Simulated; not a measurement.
## Geometry relaxation, with input and output: Al₃GaN₄

The run: geometry relaxation of Al₃GaN₄ (8 atoms in the cell). Method and program: DFT r2SCAN, scalar-relativistic, plane waves, PAW, no spin polarisation.

The structure derives from a Materials Project entry. It belongs to a series of runs on one base structure; here: relaxed at 5 GPa. Figures and captions count atoms from 1; the log counts them from 0 in places.

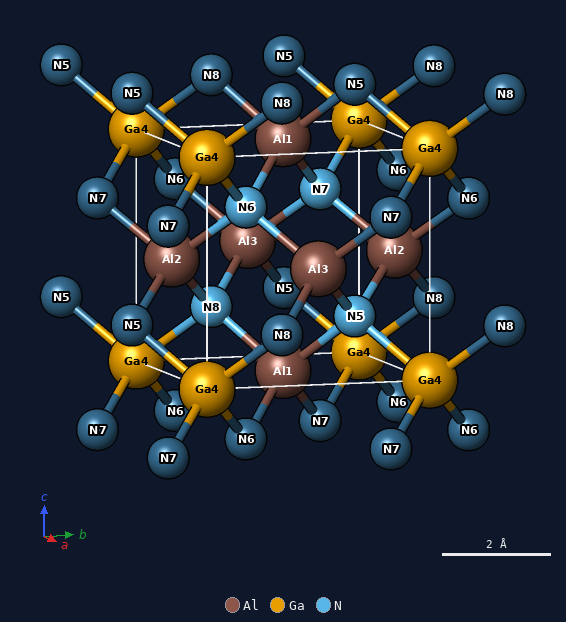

Figure 1. The starting structure (ball-and-stick view of the cell of the calculation, seen slightly off an axis; neighbours outside the cell are drawn fainter; atoms are numbered from 1 in the order of the input). An atom can appear more than once, as a periodic image.

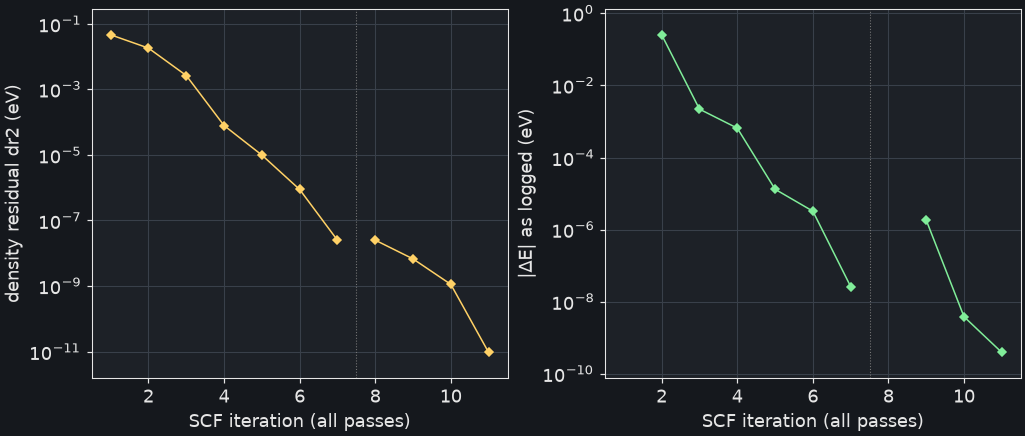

Figure 2. Convergence of the self-consistent field: density residual dr2 and size of the energy change against the SCF iteration. The dotted lines part the SCF passes of the relaxation: geometry steps, rejected trials and re-solves on a re-selected basis. The passes take 7 and 4 iterations.

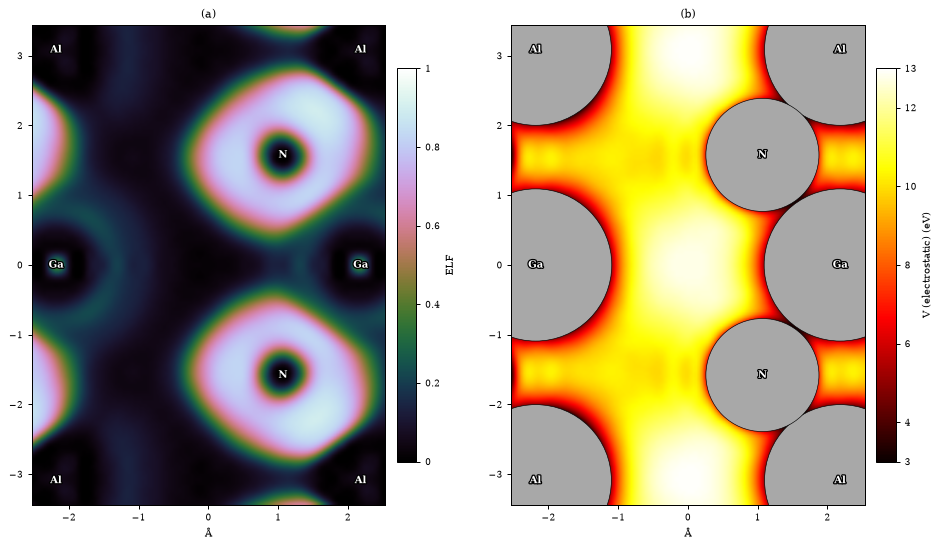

Figure 3. (a) ELF; (b) electrostatic potential energy of an electron on the (110) plane of the conventional cell. Grey discs, where drawn, cover atomic cores. The section cuts through Al, Ga and N sites. Ga–N (1.93 Å): the ELF is about 0.45 at the midpoint. Outside the cores the potential energy rises away from the atoms and is highest about 1.8 Å from the nearest atoms; outside the discs it spans about 10 eV, and its zero is arbitrary. The plotted fields are those of the smooth pseudo-waves, so they aren't physical inside the PAW spheres.

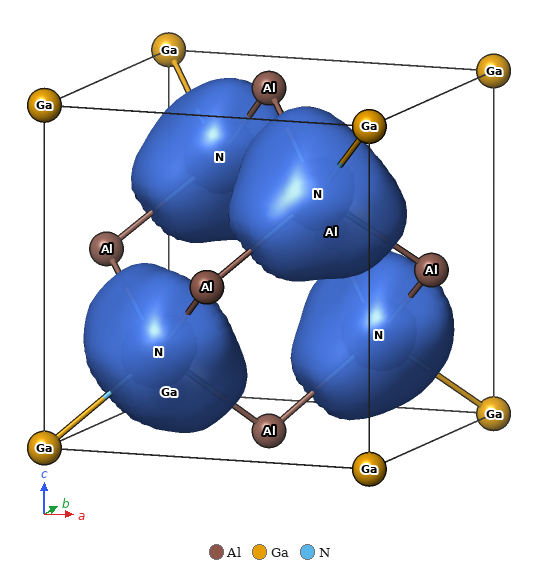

Figure 4. Isosurface of the electron localisation function at 0.7 (blue), seen slightly off an axis. Core shells and regions of very low density are left out. Sticks mark near contacts. The outline is the cell set on symmetry axes. Along the contacts the grid gives the following. Ga–N (1.93 Å): the ELF is about 0.45 at the midpoint.

These pictures come from the run below.

## Input file
```yaml
crystal:
  lattice:
    - [4.3671811766, 0.0, 0.0]
    - [0.0, 4.3671811766, 0.0]
    - [0.0, 0.0, 4.3671811766]
  atoms:
    - { symbol: Al, position: [0.5, 0.5, 0.0] }
    - { symbol: Al, position: [0.5, 0.0, 0.5] }
    - { symbol: Al, position: [0.0, 0.5, 0.5] }
    - { symbol: Ga, position: [0.0, 0.0, 0.0] }
    - { symbol: "N", position: [0.7444390999, 0.7444390999, 0.2555609001] }
    - { symbol: "N", position: [0.7444390999, 0.2555609001, 0.7444390999] }
    - { symbol: "N", position: [0.2555609001, 0.7444390999, 0.7444390999] }
    - { symbol: "N", position: [0.2555609001, 0.2555609001, 0.2555609001] }
basis:
  ecutwfc: 500
kpoints:
  mp_grid: { grid: [6, 6, 6] }
hamiltonian:
  xc: r2scan
scf:
  occupations: { method: gaussian, width: 0.02 }
output:
  forces: true
  stress: true
  eigenvalues: true
  write_density: true
  write_potential: true
  elf: true
  volumetric_format: npy
relax:
  adjacent_minimum: "off"
  f_tol: 0.008
  max_steps: 50
  cell: { stress_tol: 0.08, p_target: 5.0 }
```

Run as:
```bash
dft run input.yaml --threads 2 --pin off --max-ram 5120MiB --backend cpu --events-out ev --progress --plain --runs-dir out
```

## The program's output
```
Engine: dft, aarch64-unknown-linux-gnu
Pseudopotentials: kind: paw
Pseudopotential: Al, paw, valence charge 3, recommended cutoff 500 eV (meta_gga), Al.paw
Pseudopotential: Ga, paw, valence charge 13, recommended cutoff 500 eV (meta_gga), Ga.paw
Pseudopotential: N, paw, valence charge 5, recommended cutoff 500 eV (meta_gga), N.paw
Functional definition: r2SCAN
  parameter k0 = 0.174
  parameter k1 = 0.065
  parameter a1 = 4.9479
  exchange = r2scan_x(k0 = k0, k1 = k1, a1 = a1)
  correlation = r2scan_c
Crystal: 8 atoms, lattice volume = 83.292 Å³
Basis set: ecut = 500 eV, 2103 PW (Γ), exchange–correlation on 128×128×128 points (64 copies of the dense FFT grid, shifted against one another)
Bands: 29, of which v1, the nominal top of the filled ones, is band 21 counted from 1 (20 counted from 0)
Symmetry: 24 space group operations
Space group: P-43m (ITA 215), of the structure as read, at distance tolerance 4.4e-5 Å
k-points: 20 of 216 (time reversal used)
Non-local potential: Al, projectors of the file, l = 0: 2, l = 1: 2, l = 2: 1
Non-local potential: Ga, projectors of the file, l = 0: 2, l = 1: 2, l = 2: 3, l = 3: 1
Non-local potential: N, projectors of the file, l = 0: 2, l = 1: 2, l = 2: 1
PAW form: soft (Blöchl's): semilocal exchange-correlation on the pseudo side does not see the compensation charge
PAW frozen core: Al, regenerated for the run's functional (the file was generated under x = pbe(κ = 0.804, μ = 0.2195149727645171), c = pbe(β = 0.06672455060314922))
PAW frozen core: Ga, regenerated for the run's functional (the file was generated under x = pbe(κ = 0.804, μ = 0.2195149727645171), c = pbe(β = 0.06672455060314922))
PAW frozen core: N, regenerated for the run's functional (the file was generated under x = pbe(κ = 0.804, μ = 0.2195149727645171), c = pbe(β = 0.06672455060314922))
PAW one-centre angular grid: Al, 302 points (default); XC on 160 Gauss nodes
PAW one-centre angular grid: Ga, 590 points (default); XC on 160 Gauss nodes
PAW one-centre angular grid: N, 302 points (default); XC on 160 Gauss nodes
Initial density: superposition of atomic densities (neutral atoms: chi_scale 0, normalization atom), corrected by the library's trained network
Initial wavefunctions: pseudopotential atomic-orbital guess
Functional: x = r2scan, c = r2scan; τ floored in thin density (d = 2e-4 eV/Å³)
SCF iter   1: F=—  HF=-6961.402508 eV  |F-HF|=—  |Δ(HF+E_count)|=         —  Δρ=8.42e-3  dr2=4.61e-2  dr2_τ=5.97e-1  ethr=1.77e-3  ⟨swp⟩=8.0  Hψ=3022  notcnv=0
preconditioner: auto → Resta (q_TF=auto, 2.434 Å⁻¹)  ε∞=3.7  [insulator: Δε(μ)=4.055 eV  Ē_g=16.060 eV  σ=0.020 eV  W_gap=1.00  n_scr=18 (ndim 8)  ℏωp=26.4 eV  f_vac=0.000  D(μ)=0.00/eV (n_scr^D=0)  ε∞_Penn≈3.7]
SCF iter   2: F=—  HF=-6961.656994 eV  |F-HF|=—  |Δ(HF+E_count)|=   2.54e-1  Δρ=5.21e-3  dr2=1.81e-2  dr2_τ=3.67e-4  ethr=1.10e-4  ⟨swp⟩=3.0  Hψ=1334  notcnv=0  defer=73
SCF iter   3: F=—  HF=-6961.654794 eV  |F-HF|=—  |Δ(HF+E_count)|=   2.20e-3  Δρ=2.60e-3  dr2=2.64e-3  dr2_τ=2.91e-4  ethr=4.31e-5  ⟨swp⟩=2.0  Hψ=934  notcnv=0  defer=73
SCF iter   4: F=—  HF=-6961.654139 eV  |F-HF|=—  |Δ(HF+E_count)|=   6.55e-4  Δρ=3.81e-4  dr2=7.87e-5  dr2_τ=3.65e-5  ethr=6.29e-6  ⟨swp⟩=2.0  Hψ=994  notcnv=0  defer=73
SCF iter   5: F=—  HF=-6961.654152 eV  |F-HF|=—  |Δ(HF+E_count)|=   1.32e-5  Δρ=1.19e-4  dr2=9.87e-6  dr2_τ=5.21e-7  ethr=1.87e-7  ⟨swp⟩=2.9  Hψ=933  notcnv=0  defer=73
SCF iter   6: F=—  HF=-6961.654155 eV  |F-HF|=—  |Δ(HF+E_count)|=   3.25e-6  Δρ=3.65e-5  dr2=8.79e-7  dr2_τ=5.24e-8  ethr=2.35e-8  ⟨swp⟩=2.1  Hψ=881  notcnv=0  defer=73
SCF iter   7: F=-6961.654155 eV  HF=-6961.654155 eV  |F-HF|=5.16e-10  |Δ(HF+E_count)|=   2.64e-8  Δρ=5.49e-6  dr2=2.49e-8  dr2_τ=2.23e-9  ethr=2.38e-10  ⟨swp⟩=14.2  Hψ=4383  notcnv=0
SCF 1 converged in 7 iterations: F = -6961.654155 eV  dr2 = 2.49e-8
  greatest PAW one-centre occupation: 0.995 electrons in one spin orbital (limit 2), on the Ga atom at site 3 (counted from 0), in its partial waves of l = 2
relax step   1: F+E_penalty+E_count = -6961.65415528 eV  Δ(F+E_penalty+E_count) = +0.000e0 eV  max|allowed force component| = 6.303e-4 eV/Å  Δτ_max = 0.0000 Å  P = +5.052 GPa  Ω = 83.292 Å³  (7 SCF iters, dr2 threshold 1.00e-7 eV, accepted)
Initial density: handed on by an earlier stage of this run
Initial wavefunctions: pseudopotential atomic-orbital guess (no wavefunctions were taken with the density)
iter 1 solved again at ethr=4.35e-8 eV; its pass at ethr=3.10e-3 eV (dr2=1.83e-5 eV) is discarded
SCF iter   1: F=—  HF=-6961.654157 eV  |F-HF|=—  |Δ(HF+E_count)|=         —  Δρ=5.49e-6  dr2=2.50e-8  dr2_τ=2.23e-9  ethr=4.35e-8  ⟨swp⟩=3.0  Hψ=4548  notcnv=0
preconditioner: auto → Resta (q_TF=auto, 2.434 Å⁻¹)  ε∞=3.7  [insulator: Δε(μ)=4.030 eV  Ē_g=15.964 eV  σ=0.020 eV  W_gap=1.00  n_scr=18 (ndim 8)  ℏωp=26.4 eV  f_vac=0.000  D(μ)=0.00/eV (n_scr^D=0)  ε∞_Penn≈3.7]
SCF iter   2: F=—  HF=-6961.654155 eV  |F-HF|=—  |Δ(HF+E_count)|=   1.83e-6  Δρ=2.76e-6  dr2=6.70e-9  dr2_τ=2.73e-10  ethr=5.95e-11  ⟨swp⟩=2.0  Hψ=932  notcnv=0
SCF iter   3: F=—  HF=-6961.654155 eV  |F-HF|=—  |Δ(HF+E_count)|=   3.83e-9  Δρ=1.08e-6  dr2=1.12e-9  dr2_τ=1.19e-10  ethr=1.60e-11  ⟨swp⟩=1.9  Hψ=869  notcnv=0
SCF iter   4: F=-6961.654155 eV  HF=-6961.654155 eV  |F-HF|=2.18e-11  |Δ(HF+E_count)|=  3.91e-10  Δρ=1.17e-7  dr2=9.36e-12  dr2_τ=6.45e-13  ethr=1.00e-12  ⟨swp⟩=4.9  Hψ=2902  notcnv=0
SCF 2 converged in 4 iterations: F = -6961.654155 eV  dr2 = 9.36e-12
relax step   2: F+E_penalty+E_count = -6961.65415528 eV  Δ(F+E_penalty+E_count) = -5.955e-9 eV  max|allowed force component| = 6.328e-4 eV/Å  Δτ_max = 0.0000 Å  P = +5.052 GPa  Ω = 83.292 Å³  stress off target by 5.19e-2 GPa  SCF on the basis re-selected at this cell (its energy is not comparable with the rows above)  (4 SCF iters)
basis re-selected at this cell: Δ(F+E_penalty+E_count) = -5.955e-9 eV, ΔP = +0.000 GPa vs the last step (what re-selecting the basis moved, of the pressure what is left beyond the Pulay correction that the steps carried, after the strain that the cell walked since its last selection, with what the two solves' SCF thresholds leave and, on support functions, any second-order correction that the steps lacked; it is no measure of the basis error at this ecutwfc). This SCF's stress stands 5.19e-2 GPa from its target on what of the cell is left free (relax.cell.stress_tol is 8.00e-2 GPa) and its largest allowed force component is 6.33e-4 eV/Å (relax.f_tol is 8.00e-3 eV/Å): within both
SCF converged after 4 iterations
Free energy (F): -6961.654155 eV
Harris-Foulkes:  -6961.654155 eV  (|F-HF|=2.18e-11)
Internal energy: -6961.654155 eV  (E = F + TS)
E sigma→0 (E₀):  -6961.654155 eV
Fermi energy:    9.688238 eV
--- Per-component energies (eV) ---
  E_band       = 15.835983
  E_kinetic    = 732.700533
  E_local      = -3050.214154  (includes V_loc(G=0)·N_el)
  E_nonlocal   = 640.089079
  E_hartree    = 1346.008801
  E_xc         = -419.623389
  E_vxc        = -502.815334  (∫ρ·V_xc dr)
  E_paw        = -3945.014601  (= ΣΔE_a)
  E_vpaw       = -523.016046  (= ΣTr[D̂ρ^β])
  E_aug_tail   = 0.000022  (compensation charges beyond the density's cutoff)
  E_vtau       = 27.074364  (kinetic-family band-sum trace: ∫τ·v_τ [+ j·A + Jᵃ·Aᵃ] dr)
  E_ewald      = -2264.648793
  E_core_change = -0.951652  (= ΣΔE_core)
  E_smearing   = -0.000000  (= −TS)
  E_closure    = 0.000000  (closes the sum)
  Σ components = -6961.654155   (vs F -6961.654155, Δ=0.00e0)
--- Forces (eV/Å), atoms counted from 1 ---
  atom   1  Al    -0.00000000    -0.00000000     0.00000000
  atom   2  Al    -0.00000000     0.00000000     0.00000000
  atom   3  Al    -0.00000000    -0.00000000     0.00000000
  atom   4  Ga    -0.00000000     0.00000000     0.00000000
  atom   5  N     -0.00063281    -0.00063281     0.00063281
  atom   6  N     -0.00063281     0.00063281    -0.00063281
  atom   7  N      0.00063281    -0.00063281    -0.00063281
  atom   8  N      0.00063281     0.00063281     0.00063281
  max |Σ_I F_I| component: 8.22e-17 eV/Å
--- Stress (GPa, compression-positive) ---
        5.051907       0.000000       0.000000
        0.000000       5.051907      -0.000000
        0.000000      -0.000000       5.051907
  P = ⅓ Tr σ = 5.0519 GPa (50.519 kbar)
--- Band table (eV; the first three rows and the last of 20) ---
  k-point 0: bands = ["-8.4530", "-6.4750", "-6.4750", "-6.4750", "-5.3378", "-5.3378", "-4.6030", "-4.6030", "-4.6030", "1.7855", "2.6888", "2.6888", "5.5962", "5.5962", "5.5962", "5.5994", "5.5994", "5.5994", "7.6733", "7.6733", "7.6733", "11.7032", "11.7032", "11.7032", "11.9586", "15.6253", "17.3364", "17.3364", "20.7398"]
  k-point 1: bands = ["-8.3222", "-6.5697", "-6.4805", "-6.4805", "-5.3362", "-5.3329", "-4.7762", "-4.5793", "-4.5793", "2.0163", "2.8253", "2.9251", "5.2659", "5.3333", "5.3333", "5.3408", "5.7139", "5.7139", "7.0841", "7.5198", "7.5198", "12.0555", "12.3108", "12.3108", "12.6488", "16.0368", "17.6260", "17.7977", "20.2719"]
  k-point 2: bands = ["-7.9543", "-6.8891", "-6.4912", "-6.4912", "-5.3331", "-5.3195", "-5.0785", "-4.5315", "-4.5315", "2.5595", "3.2076", "3.5830", "4.5278", "4.7297", "4.8866", "4.8866", "5.9344", "6.0377", "6.0377", "7.1103", "7.1103", "13.0809", "13.6640", "13.6640", "13.7975", "16.8491", "18.3819", "18.9312", "19.4486"]
  k-point 19: bands = ["-6.9125", "-6.9125", "-6.9125", "-6.4941", "-5.2972", "-5.2972", "-4.7683", "-4.7683", "-4.7683", "0.9057", "1.5316", "1.5316", "1.5316", "6.8907", "6.8907", "6.8907", "7.0341", "7.0341", "7.3092", "7.3092", "7.3092", "14.0871", "15.6741", "15.6741", "15.6741", "18.2239", "18.3995", "18.3995", "18.3995"]
--- Relaxed structure (1 steps of the walk, 1 accepted, 1 SCFs on fresh bases) ---
  F+E_penalty+E_count = -6961.65415528 eV   max|allowed force component| = 6.328e-4 eV/Å   (the final SCF, on the basis selected at the relaxed cell)
  cell:  # Å, volume = 83.2921 Å³
    - [4.3671811766, 0.0, 0.0]
    - [0.0, 4.3671811766, 0.0]
    - [0.0, 0.0, 4.3671811766]
  atoms:
    - { symbol: Al, position: [0.5, 0.5, 0.0] }
    - { symbol: Al, position: [0.5, 0.0, 0.5] }
    - { symbol: Al, position: [0.0, 0.5, 0.5] }
    - { symbol: Ga, position: [0.0, 0.0, 0.0] }
    - { symbol: N, position: [0.7444390999, 0.7444390999, 0.2555609001] }
    - { symbol: N, position: [0.7444390999, 0.2555609001, 0.7444390999] }
    - { symbol: N, position: [0.2555609001, 0.7444390999, 0.7444390999] }
    - { symbol: N, position: [0.2555609001, 0.2555609001, 0.2555609001] }
```

## Trajectory as extended XYZ (Å, eV, eV/Å), 2 frames, from step=1 to step=2
```
8
Lattice="4.3672 0.0000 0.0000 0.0000 4.3672 0.0000 0.0000 0.0000 4.3672" Properties=species:S:1:pos:R:3:forces:R:3 step=1 energy=-6961.65416 pressure_GPa=5.05
Al    2.1836    2.1836    0.0000    0.0000   0.0000   0.0000
Al    2.1836    0.0000    2.1836    0.0000   0.0000   0.0000
Al    0.0000    2.1836    2.1836    0.0000   0.0000   0.0000
Ga    0.0000    0.0000    0.0000    0.0000   0.0000   0.0000
N     3.2511    3.2511    1.1161   -0.0006  -0.0006   0.0006
N     3.2511    1.1161    3.2511   -0.0006   0.0006  -0.0006
N     1.1161    3.2511    3.2511    0.0006  -0.0006  -0.0006
N     1.1161    1.1161    1.1161    0.0006   0.0006   0.0006
8
Lattice="4.3672 0.0000 0.0000 0.0000 4.3672 0.0000 0.0000 0.0000 4.3672" Properties=species:S:1:pos:R:3:forces:R:3 step=2 energy=-6961.65416 pressure_GPa=5.05
Al    2.1836    2.1836    0.0000    0.0000   0.0000   0.0000
Al    2.1836    0.0000    2.1836    0.0000   0.0000   0.0000
Al    0.0000    2.1836    2.1836    0.0000   0.0000   0.0000
Ga    0.0000    0.0000    0.0000    0.0000   0.0000   0.0000
N     3.2511    3.2511    1.1161   -0.0006  -0.0006   0.0006
N     3.2511    1.1161    3.2511   -0.0006   0.0006  -0.0006
N     1.1161    3.2511    3.2511    0.0006  -0.0006  -0.0006
N     1.1161    1.1161    1.1161    0.0006   0.0006   0.0006
```

## Key numbers

- outcome: converged
- space group (tolerance 0.01 Å): P-43m (215)
- electrons treated: 42
- free energy: −6961.6542 eV
- Fermi energy: 9.688 eV
- gap on the k-point mesh: 4.03 eV
- pressure: 5.05 GPa
- final volume: 83.29 Å³
- largest force (length of the vector) at the end: 0.001 eV/Å
- final cell: a = 4.367 Å, b = 4.367 Å, c = 4.367 Å, α = 90.00°, β = 90.00°, γ = 90.00°
- hardware: 2 threads of Arm Neoverse V1, 24 GiB of memory available, shared host
- wall time: 13 s (CPU time 25 s)
- peak memory: 0.46 GiB

The cell was relaxed to the target pressure of the input; what is minimised is then the enthalpy E + pV.
